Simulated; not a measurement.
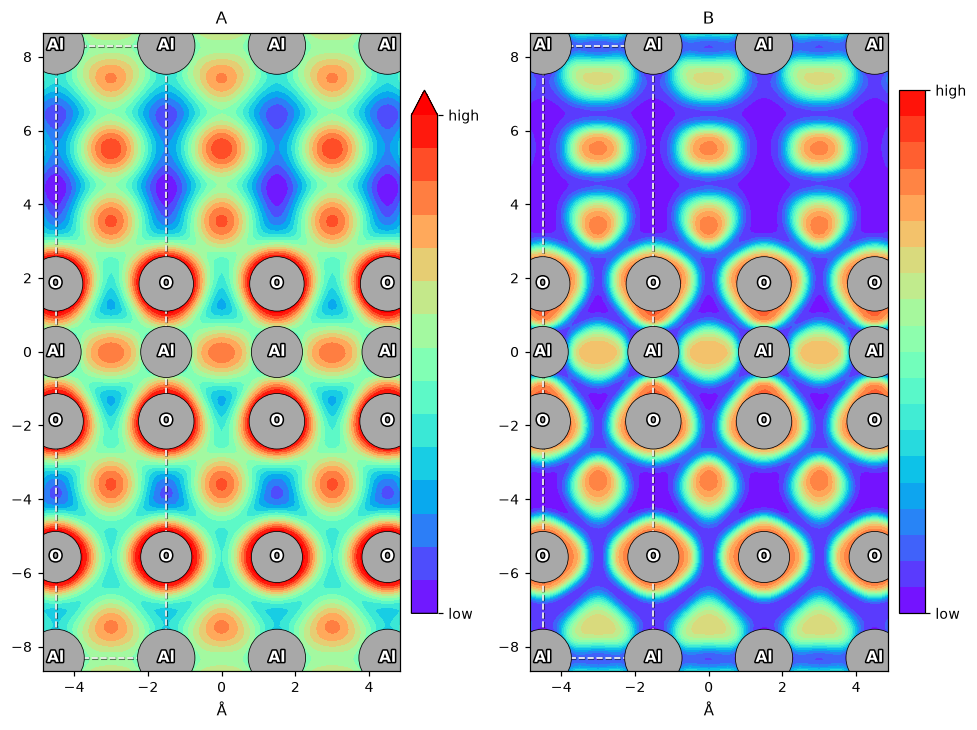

Al2O3: 2 fields on the (100) plane of the conventional cell, with unlabelled colour scales. Grey discs cover the atomic cores.

Space group R3m; a structure from a database of computed crystals, not necessarily the ambient phase; changed on purpose from its base cell (strain +0.000 along x and y, -0.040 along z, atoms carried along); computed pressure about 10 GPa in this cell.

These are results of DFT r2SCAN, scalar-relativistic, plane waves, PAW, not measurements.

Match the panels to the quantities (electron localisation function and valence pseudo-density).

Answer. Panel A: valence pseudo-density. Panel B: electron localisation function. From the grid: Al–O (1.85 Å): ρ is about 0.67 e/Å³ halfway; the ELF peaks at about 0.90 in the valence shell of O, 0.6 Å from its nucleus, and is about 0.85 at the midpoint.

Cost: the r2SCAN single point behind this (5 atoms in its input) took 20 s (wall time) on one thread of Intel Xeon 6975P-C (Granite Rapids), with a peak memory of 0.59 GiB. The host was shared, so the time is rough. The program was a development build.
